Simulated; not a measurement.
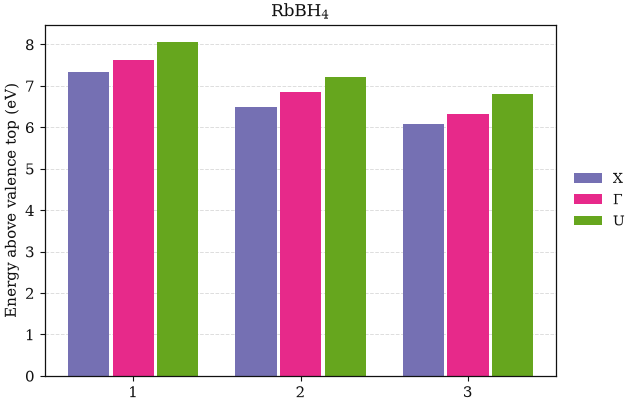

Lowest conduction level at each named k point, counted from the valence-band top at Γ, by several methods on one cell of RbBH₄, space group F-43m (No. 216), 6 atoms in the primitive cell, relaxed with r2SCAN; cubic a = 6.933 Å. All runs are without spin-orbit coupling and carry no moments.

### Which column is which method? They are r2SCAN, HSE06 and PBE.

1 is HSE06; 2 is r2SCAN; 3 is PBE.

| method | program | X (eV) | Γ (eV) | U (eV) |
| --- | --- | --- | --- | --- |
| PBE | unnamed code | 6.09 | 6.31 | 6.80 |
| r2SCAN | unnamed code | 6.49 | 6.86 | 7.21 |
| HSE06 | unnamed code | 7.34 | 7.62 | 8.07 |

### Does HSE06 shift these levels rigidly from PBE?

The shifts are +1.25 eV at X, +1.31 eV at Γ and +1.27 eV at U, and at points that aren't plotted +1.26 eV (L) and +1.26 eV (W): over the named points that both runs hold, a spread of 0.06 eV on a mean of 1.27 eV, so one shift describes them well.

Settings. PBE: built-in PAW set, 6×6×6 k mesh, 420 eV cutoff, Fermi-Dirac smearing of 0.02 eV. r2SCAN: built-in PAW set, 6×6×6 k mesh, 500 eV cutoff, fixed occupations. HSE06: built-in PAW set, 4×4×4 k mesh, 420 eV cutoff, fixed occupations.

The cell comes from a database of computed structures, and whether it is the stable form of this composition wasn't checked. LDA, GGA and most meta-GGA functionals understate gaps. r2SCAN and HSE06: the PAW data sets were made with another functional.

Wall times with 6 atoms in the input: PBE single point, 1.1 s; r2SCAN single point, 3 s; HSE06 single point, 19 s. They ran on 4 threads of Arm Neoverse V1. Launch command: `dft run input.yaml --threads 4 --pin off --max-ram 4608MiB --backend cpu --events-out ev --progress --plain --runs-dir out`. The times give a sense of scale, and aren't a controlled comparison. The hosts were shared with other jobs. The program was a development build.
